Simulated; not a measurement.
## GW calculation of ZrSe2

- system: ZrSe2 (3 atoms in the cell)
- method: G0W0 on PBE, plane waves, PAW, no spin polarisation

The structure derives from an entry of the Crystallography Open Database. The geometry comes from this level: r2scan-rvv10. It belongs to a series of runs on one base structure; here: bands and screening cutoff. Figures and captions count atoms from 1; the log counts them from 0 in places.

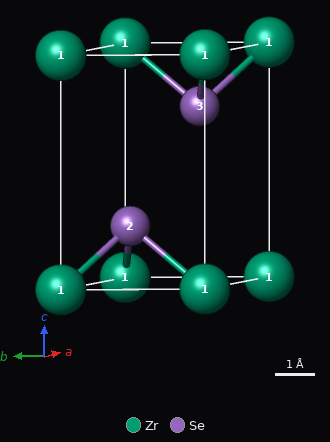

**Figure 1.** The structure (ball-and-stick view of the cell of the calculation, seen at an oblique angle; atoms are numbered from 1 in the order of the input).

Key numbers

| quantity | value |
| --- | --- |
| outcome | converged |
| space group (tolerance 0.01 Å) | P-3m1 (164) |
| electrons treated | 44 |
| free energy | −15126.0176 eV |
| Fermi energy | 8.832 eV |
| gap on the k-point mesh | 0.29 eV |
| quasiparticle gap on the mesh | 1.04 eV |
| hardware | 4 threads of AMD EPYC (Zen 3), 64 GiB of memory available, shared host |
| wall time | 81 s (CPU time 4.9 min) |
| peak memory | 1 GiB |

Remarks

The GW levels are not extrapolated in basis or mesh. The k-point mesh may be coarse for a cell of this size, so the results may not be converged.

Input file
```yaml
crystal:
  lattice:
    - [3.7893855099, 0.0, 0.0]
    - [-1.8946927549, 3.2817041163, 0.0]
    - [0.0, 0.0, 6.180678363]
  atoms:
    - { symbol: Zr, position: [0.0, 0.0, 0.0] }
    - { symbol: Se, position: [0.3333333333, 0.6666666667, 0.2537453279] }
    - { symbol: Se, position: [0.6666666667, 0.3333333333, 0.7462546721] }
kpoints:
  mp_grid: { grid: [6, 6, 2] }
hamiltonian:
  xc: pbe
scf:
  occupations: { method: fixed }
gw:
  n_empty_bands: 289
  ecut_chi: 140
  qp_bands: [v2, c2]
  qp_kpoints: band_edges
  screening: { model: contour_deformation }
```

Launch command:
```bash
dft run input.yaml --threads 4 --pin off --max-ram 5529MiB --backend cpu --events-out ev --progress --plain --runs-dir out
```

The program's output
```
Engine: dft, x86_64-unknown-linux-gnu
Pseudopotentials: kind: paw
Pseudopotential: Zr, paw, valence charge 12, recommended cutoff 420 eV (normal), Zr.paw
Pseudopotential: Se, paw, valence charge 16, recommended cutoff 420 eV (normal), Se.paw
Functional definition: PBE
  parameter kappa = 0.804
  parameter beta = 0.06672455060314922
  exchange = pbe_x(kappa = kappa, mu = beta*pi^2/3)
  correlation = pbe_c(beta = beta)
Crystal: 3 atoms, lattice volume = 76.861 Å³
Basis set: ecut = 420 eV, 1521 PW (Γ)
Bands: 27, of which v1, the nominal top of the filled ones, is band 22 counted from 1 (21 counted from 0)
Symmetry: 12 space group operations
Space group: P-3m1 (ITA 164), of the structure as read, at distance tolerance 4.3e-5 Å
k-points: 14 of 72
Non-local potential: Zr, projectors of the file, l = 0: 3, l = 1: 2, l = 2: 2, l = 3: 2
Non-local potential: Se, projectors of the file, l = 0: 2, l = 1: 2, l = 2: 3, l = 3: 1
PAW form: soft (Blöchl's): semilocal exchange-correlation on the pseudo side does not see the compensation charge
PAW one-centre angular grid: Zr, 590 points (default); XC on 64 Gauss nodes
PAW one-centre angular grid: Se, 590 points (default); XC on 64 Gauss nodes
Initial density: superposition of atomic densities (neutral atoms: chi_scale 0, normalization atom), corrected by the library's trained network
Initial wavefunctions: pseudopotential atomic-orbital guess
Functional: x = pbe(κ = 0.804, μ = 0.2195149727645171), c = pbe(β = 0.06672455060314922)
SCF iter   1: F=—  HF=-15126.017903 eV  |F-HF|=—  |Δ(HF+E_count)|=         —  Δρ=1.44e-3  dr2=2.12e-3  ethr=1.77e-3  ⟨swp⟩=4.0  Hψ=1354  notcnv=0  defer=23
preconditioner: auto → Resta (q_TF=auto, 2.486 Å⁻¹)  ε∞=5.6  [insulator: Δε(μ)=0.316 eV  Ē_g=7.875 eV  n_scr=22 (ndim 8)  ℏωp=16.9 eV  f_vac=0.059  ε∞_Penn≈5.6]
SCF iter   2: F=—  HF=-15126.017452 eV  |F-HF|=—  |Δ(HF+E_count)|=   4.51e-4  Δρ=7.02e-4  dr2=2.93e-4  ethr=4.81e-6  ⟨swp⟩=2.0  Hψ=828  notcnv=0  defer=40
SCF iter   3: F=—  HF=-15126.017551 eV  |F-HF|=—  |Δ(HF+E_count)|=   9.91e-5  Δρ=3.15e-4  dr2=6.50e-5  ethr=6.66e-7  ⟨swp⟩=3.0  Hψ=669  notcnv=0  defer=32
SCF iter   4: F=—  HF=-15126.017595 eV  |F-HF|=—  |Δ(HF+E_count)|=   4.38e-5  Δρ=8.02e-5  dr2=4.06e-6  ethr=1.48e-7  ⟨swp⟩=2.0  Hψ=476  notcnv=0  defer=18
SCF iter   5: F=—  HF=-15126.017599 eV  |F-HF|=—  |Δ(HF+E_count)|=   4.53e-6  Δρ=2.08e-5  dr2=3.75e-7  ethr=9.22e-9  ⟨swp⟩=2.0  Hψ=458  notcnv=0  defer=19
SCF iter   6: F=-15126.017600 eV  HF=-15126.017600 eV  |F-HF|=3.25e-8  |Δ(HF+E_count)|=   4.14e-7  Δρ=6.53e-6  dr2=3.30e-8  ethr=2.27e-10  ⟨swp⟩=8.0  Hψ=1377  notcnv=0
SCF 1 converged in 6 iterations: F = -15126.017600 eV  dr2 = 3.30e-8
  greatest PAW one-centre occupation: 1.000 electrons in one spin orbital (limit 2), on the Se atom at site 2 (counted from 0), in its partial waves of l = 2
```

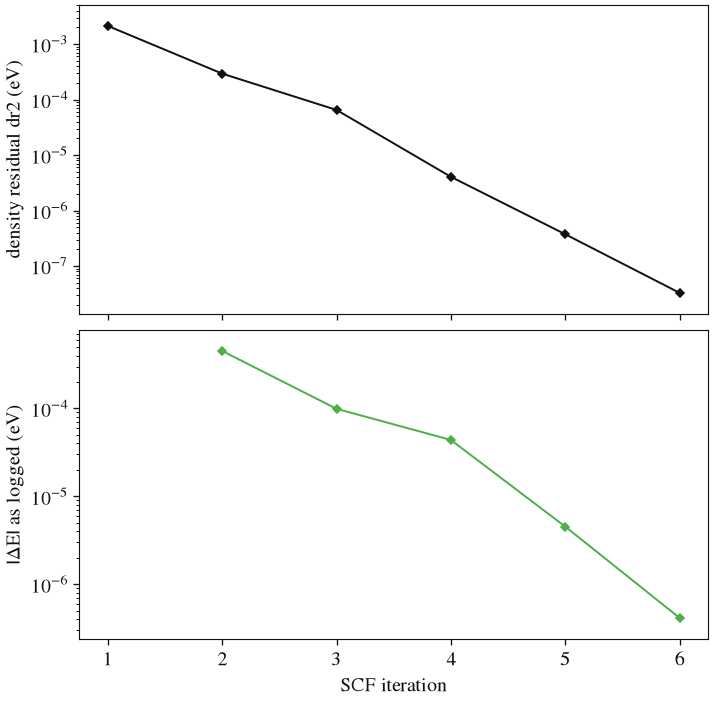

**Figure 2.** Convergence of the self-consistent field: density residual dr2 and size of the energy change against the SCF iteration. The residual falls at every step.

```
NSCF: frozen V_eff on 14 k-points
G₀W₀ screening: q 1/14
G₀W₀ screening: q 2/14 (q-point 11)
G₀W₀ screening: q 3/14 (q-point 12)
G₀W₀ screening: q 4/14 (q-point 3)
G₀W₀ screening: q 5/14 (q-point 4)
G₀W₀ screening: q 6/14 (q-point 5)
G₀W₀ screening: q 7/14 (q-point 6)
G₀W₀ screening: q 8/14 (q-point 9)
G₀W₀ screening: q 9/14 (q-point 10)
G₀W₀ screening: q 10/14 (q-point 7)
G₀W₀ screening: q 11/14 (q-point 8)
G₀W₀ screening: q 12/14 (q-point 13)
G₀W₀ screening: q 13/14 (q-point 14)
G₀W₀ screening: q 14/14 (q-point 2)
G₀W₀ self-energy: k 1/10
G₀W₀ self-energy: k 2/10
G₀W₀ self-energy: k 3/10
G₀W₀ self-energy: k 4/10
G₀W₀ self-energy: k 5/10
G₀W₀ self-energy: k 6/10
G₀W₀ self-energy: k 7/10
G₀W₀ self-energy: k 8/10
G₀W₀ self-energy: k 9/10
G₀W₀ self-energy: k 10/10
SCF converged after 6 iterations
Free energy (F): -15126.017600 eV
Harris-Foulkes:  -15126.017600 eV  (|F-HF|=3.25e-8)
Internal energy: -15126.017600 eV  (E = F + TS)
E sigma→0 (E₀):  -15126.017600 eV
Fermi energy:    8.832476 eV
--- Per-component energies (eV) ---
  E_band       = -893.269262
  E_kinetic    = 570.377685
  E_local      = -5839.681012  (includes V_loc(G=0)·N_el)
  E_nonlocal   = -1114.148293
  E_hartree    = 2759.587328
  E_xc         = -371.266376
  E_vxc        = -388.755145  (∫ρ·V_xc dr)
  E_paw        = -6775.230621  (= ΣΔE_a)
  E_vpaw       = 359.760111  (= ΣTr[D̂ρ^β])
  E_aug_tail   = -0.001168  (compensation charges beyond the density's cutoff)
  E_ewald      = -4355.655142
  E_smearing   = -0.000000  (= −TS)
  E_closure    = -0.000000  (closes the sum)
  Σ components = -15126.017600   (vs F -15126.017600, Δ=0.00e0)
--- Band table (eV; the first three rows and the last of 14) ---
  k-point 0: bands = ["-40.6878", "-38.0765", "-38.0765", "-38.0763", "-38.0763", "-38.0716", "-38.0714", "-38.0684", "-38.0684", "-38.0683", "-38.0683", "-18.7371", "-18.6207", "-18.6207", "-4.4004", "-3.1472", "4.0983", "6.1481", "6.1481", "8.7835", "8.7835", "8.8325", "9.8631", "9.8631", "10.3158", "13.0516", "13.0516"]
  k-point 1: bands = ["-40.6878", "-38.0766", "-38.0766", "-38.0762", "-38.0762", "-38.0715", "-38.0715", "-38.0684", "-38.0684", "-38.0682", "-38.0682", "-18.7375", "-18.6207", "-18.6207", "-4.1074", "-3.5571", "5.2585", "6.2003", "6.2003", "6.6936", "8.6015", "8.6015", "9.8344", "9.8344", "10.7191", "13.4672", "13.4672"]
  k-point 2: bands = ["-40.6853", "-38.0766", "-38.0766", "-38.0762", "-38.0757", "-38.0715", "-38.0713", "-38.0684", "-38.0683", "-38.0682", "-38.0681", "-18.7261", "-18.6676", "-18.6308", "-4.1599", "-3.1687", "4.4700", "5.8316", "6.2742", "7.1100", "8.0723", "8.6309", "9.8310", "10.5822", "10.7318", "12.7032", "13.0529"]
  k-point 13: bands = ["-40.6765", "-38.0766", "-38.0765", "-38.0765", "-38.0734", "-38.0711", "-38.0711", "-38.0680", "-38.0680", "-38.0680", "-38.0679", "-18.7474", "-18.7474", "-18.6870", "-3.1987", "-3.1987", "5.0952", "5.0952", "5.4790", "6.4054", "6.7944", "6.7944", "10.5997", "10.9711", "10.9711", "13.6802", "13.6802"]
--- G₀W₀: contour deformation, 8 samples at zero and on the imaginary axis and 1 off it, 72 q-points, 289 empty bands' worth ---
  eigenvalues of the whole cell's RPA ε∞ on this k-mesh (on a slab, of 1 + 4πα/V) = 8.0905, 21.8105, 21.8105; static W/v taken at q = 0 is 0.070874
  bands read: the sum over 311 bands ends inside a degenerate multiplet in 1 slot, whose members it reads at an even weight; the widest, k=1: bands 311 to 312 (counted from 1) at 1/2 each
  gw.qp_kpoints: band_edges: 10 of 14 stored k-points solved, in 1 pass; an edge of the gap read off the rows below is read off those points alone
    valence top: of the k-points left out ik 8 came nearest to being solved in a further pass, in band 22 (counted from 1, as in the quasiparticle table): it holds the edge there only if its correction is more favourable than any solved in that band by at least 0.682 eV; those differ by 0.155 eV
    conduction bottom: of the k-points left out ik 11 came nearest to being solved in a further pass, in band 23 (counted from 1, as in the quasiparticle table): it holds the edge there only if its correction is more favourable than any solved in that band by at least 0.779 eV; those differ by 0.140 eV
    ik  band        ε_KS         Σx   Σc(E_QP)       V_xc       Z   E_QP_lin       E_QP  E_QP is
     0    21      8.7835   -17.4742     1.2241   -15.7307  0.7397     8.2561     8.2642  root
     0    22      8.8325   -17.4862     1.4238   -15.5367  0.7327     8.2976     8.3068  root
     0    23      9.8631   -10.5958    -5.0124   -15.9478  0.7161    10.2068    10.2027  root
     0    24      9.8631   -10.5958    -5.0124   -15.9478  0.7161    10.2068    10.2027  root
     1    21      8.6015   -17.3650     1.3087   -15.5287  0.7374     8.0649     8.0740  root
     1    22      8.6015   -17.3650     1.3087   -15.5287  0.7374     8.0649     8.0740  root
     1    23      9.8344   -10.5205    -5.0037   -15.8587  0.7171    10.1730    10.1689  root
     1    24      9.8344   -10.5205    -5.0037   -15.8587  0.7171    10.1730    10.1689  root
     2    21      8.0723   -16.8225     1.1119   -15.2604  0.7293     7.6154     7.6222  root
     2    22      8.6309   -17.4836     1.4968   -15.4727  0.7293     8.1076     8.1169  root
     2    23      9.8310   -10.3394    -4.8168   -15.4317  0.7186    10.1090    10.1065  root
     2    24     10.5822   -11.0245    -5.1006   -16.3905  0.6995    10.8504    10.8475  root
     3    21      7.6038   -16.8097     1.8388   -14.4388  0.7131     7.0584     7.0717  root
     3    22      7.9928   -16.7493     1.1596   -15.1296  0.7280     7.5253     7.5327  root
     3    23      9.8234   -10.3999    -4.7668   -15.4353  0.7203    10.0944    10.0920  root
     3    24     10.5962   -11.0825    -5.1110   -16.4592  0.6987    10.8646    10.8617  root
     4    21      7.4955   -16.9024     1.8187   -14.5869  0.7101     6.9891     6.9987  root
     4    22      7.5302   -17.0732     1.6825   -14.8590  0.7199     6.9865     6.9985  root
     4    23      9.4775   -10.3083    -4.4378   -14.9660  0.7263     9.6990     9.6974  root
     4    24     11.1279   -10.7722    -5.8668   -16.9851  0.6829    11.4795    11.4739  root
     5    21      7.6914   -17.1396     1.8858   -14.7109  0.7150     7.1344     7.1484  root
     5    22      7.7168   -17.1820     1.5752   -15.0825  0.7245     7.1818     7.1924  root
     5    23      9.3767    -9.9980    -4.4635   -14.6798  0.7289     9.5963     9.5948  root
     5    24     11.2145   -10.9410    -5.9101   -17.1894  0.6792    11.5587    11.5528  root
     6    21      6.6349   -16.7949     2.4476   -13.7814  0.6855     6.0585     6.0690  root
     6    22      7.4629   -17.2587     1.9190   -14.7571  0.7190     6.8654     6.8803  root
     6    23      9.3281   -10.4094    -4.2782   -14.8888  0.7282     9.5306     9.5294  root
     6    24     11.3389   -10.9866    -6.2769   -17.6727  0.6753    11.7569    11.7480  root
     7    21      7.8037   -17.5063     1.7703   -15.1612  0.7274     7.2159     7.2290  root
     7    22      7.8389   -17.4524     1.8359   -15.0578  0.7204     7.2671     7.2801  root
     7    23      9.1244    -9.8901    -4.3588   -14.4668  0.7311     9.3435     9.3422  root
     7    24     11.3343   -11.0203    -6.2372   -17.6685  0.6768    11.7542    11.7453  root
     9    21      6.9674   -16.6525     1.6467   -14.5635  0.7057     6.5175     6.5252  root
     9    22      7.7892   -17.2341     1.9379   -14.7387  0.7172     7.2174     7.2317  root
     9    23     10.2553   -10.3857    -5.2472   -15.9280  0.7037    10.5538    10.5503  root
     9    24     10.4411   -10.5619    -4.7151   -15.4710  0.7128    10.6365    10.6351  root
    13    21      6.7944   -17.8649     2.1486   -15.2882  0.6961     6.3580     6.3664  root
    13    22      6.7944   -17.8649     2.1486   -15.2882  0.6961     6.3580     6.3664  root
    13    23     10.5997   -10.1038    -5.7160   -16.1613  0.6999    10.9465    10.9412  root
    13    24     10.9711   -10.1255    -5.5922   -16.0010  0.6916    11.2580    11.2543  root
```

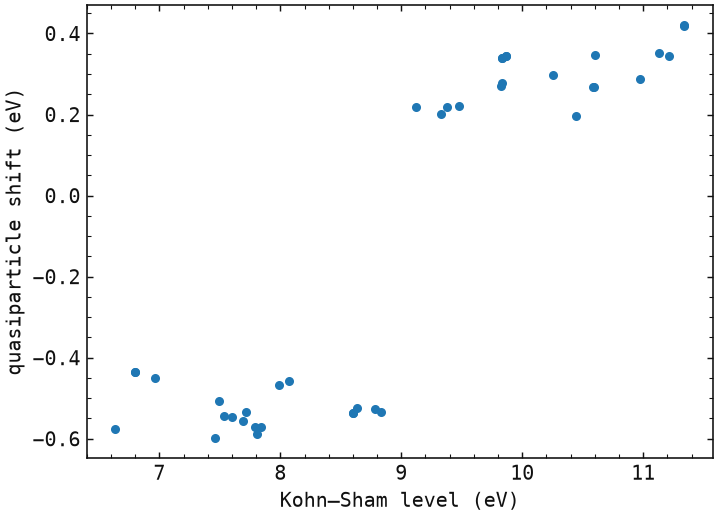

**Figure 3.** Quasiparticle corrections (linearised) against the Kohn–Sham levels, for the bands and k-points computed. On this mesh the gap goes from 0.29 to 1.04 eV.
